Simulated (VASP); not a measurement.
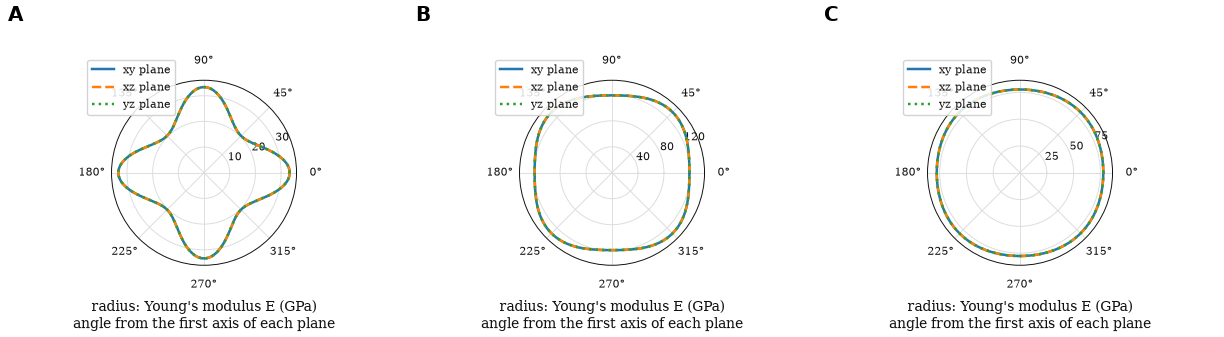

Each panel shows the Young's modulus as a function of direction in the xy, xz and yz planes for one of these solids: Li₂S, Fm-3m (No. 225), 15.1 Å³/atom; NaI, Fm-3m (No. 225), 32.9 Å³/atom; TeRh, Pm-3m (No. 221), 18.0 Å³/atom.

Computed with VASP 6.6.1: plane-wave DFT, no spin polarisation; elastic constants in Voigt order on the axes of the given cell. Level: PBEsol.

Q: Match the panels to the solids.

A: A is NaI (E along x, y, z: 33.4, 33.4, 33.4 GPa); B is TeRh (E along x, y, z: 119, 119, 119 GPa); C is Li₂S (E along x, y, z: 77.7, 77.7, 77.7 GPa).

Time and hardware: 3 timed runs behind this (PBEsol elastic-constant) needed 2.9 to 40 min of wall time each, on one MPI rank of various AMD EPYC and Intel Xeon processors. Shared hosts.
